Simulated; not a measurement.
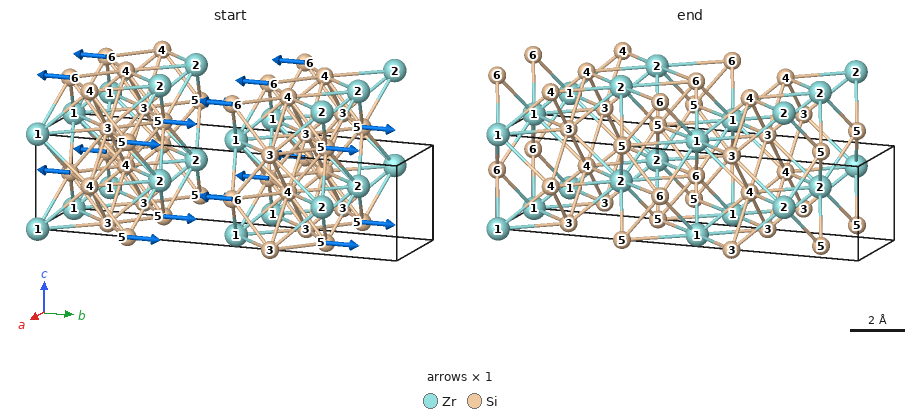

The structure of solid ZrSi₂ (set up in Cmcm) before (left) and after (right) a relaxation, at one scale. The blue arrows give the displacements (the part carried along by the change of the cell is left out), at their true length.

Style: ball-and-stick. Shown: the conventional cell (2 times the calculation's cell), repeated 2 × 1 × 2 with one cell outlined, slightly off an axis. Lengths and directions refer to the drawn axes.

The start goes back to a measured structure.

Method: DFT, PAW plane waves, r2SCAN.

Input file:
```yaml
crystal:
  lattice:
    - [1.85178474, 7.27273524, 0.0]
    - [1.85178474, -7.27273524, 0.0]
    - [0.0, 0.0, -3.65379032]
  atoms:
    - { symbol: Zr, position: [0.106, 0.894, 0.75] }
    - { symbol: Zr, position: [0.894, 0.106, 0.25] }
    - { symbol: Si, position: [0.75, 0.25, 0.75] }
    - { symbol: Si, position: [0.25, 0.75, 0.25] }
    - { symbol: Si, position: [0.355, 0.645, 0.75] }
    - { symbol: Si, position: [0.645, 0.355, 0.25] }
  symmetry: { tolerance: 0.0003 }
kpoints:
  mp_grid: { grid: [6, 6, 5], shift: [0, 0, 0] }
magnetization:
  spin_polarized: false
scf:
  occupations: { method: fermi_dirac }
  lower_state_search: "off"
hamiltonian:
  pseudopotentials: { kind: paw }
  xc: r2scan
basis:
  ecutwfc: 500
  fft_grid_basis: typed
relax:
  max_steps: 40
  cell: { p_target: 5.0 }
  f_tol: 0.03
output:
  forces: true
  stress: true
  eigenvalues: true
  bader: true
  populations: true
  elf: true
  write_potential: true
  volumetric_format: npy
  dos:
    e_range: [-12, 8]
    de: 0.05
    projected: { site_lists: { Si: [Si], Zr: [Zr] } }
checkpoint:
  read: saved_state
```

Run as
```bash
dft run input.yaml --threads 2 --pin off --max-ram 3584MiB --backend cpu --events-out ev --progress --plain --runs-dir out
```

> What changed between the two?

The largest moves relative to the cell, 1.35 Å, are those of Si5 and Si6. Si5 goes along +b. Largest moves by element: Si 1.35 Å, Zr 0.01 Å. Cell: a 3.704 → 3.666 Å (−1.0 %), b 14.545 → 14.590 Å (+0.3 %), c 3.654 → 3.626 Å (−0.8 %). Volume −1.5 %. Among the contacts that change: Si5–Si6 4.597 → 2.378 Å, Zr1–Si5 4.094 → 2.943 Å, Si3–Si6 2.381 → 3.399 Å, Si3–Si5 2.400 → 3.415 Å. New near contacts form: Si5–Si6 (4.60 → 2.38 Å), Zr1–Si5 (4.09 → 2.94 Å), Zr2–Si6 (4.09 → 2.94 Å). Bond angles that change, for instance: Zr1–Si6–Zr1 155.4° → 147.0°, Zr1–Si6–Zr1 88.1° → 85.9°. The space group stays Cmcm (No. 63). Over 11 accepted moves (12 points after the start) the energy falls by 830 meV per atom. With the target pressure of 5 GPa, the enthalpy E + pV changes by −838 meV per atom. Largest force component: 2.8 eV/Å at the start, 0.0027 eV/Å at the end. The pressure goes from 12.32 to 5.00 GPa. The SCF was repeated once at an unchanged geometry on a basis and grid sized afresh for the cell, which shifted the energy by 0.1 meV per atom at most.

Cost: the run behind this (6 atoms in its input) needed 2.9 min (wall time) on 2 threads (processor not recorded). The program was a development build.
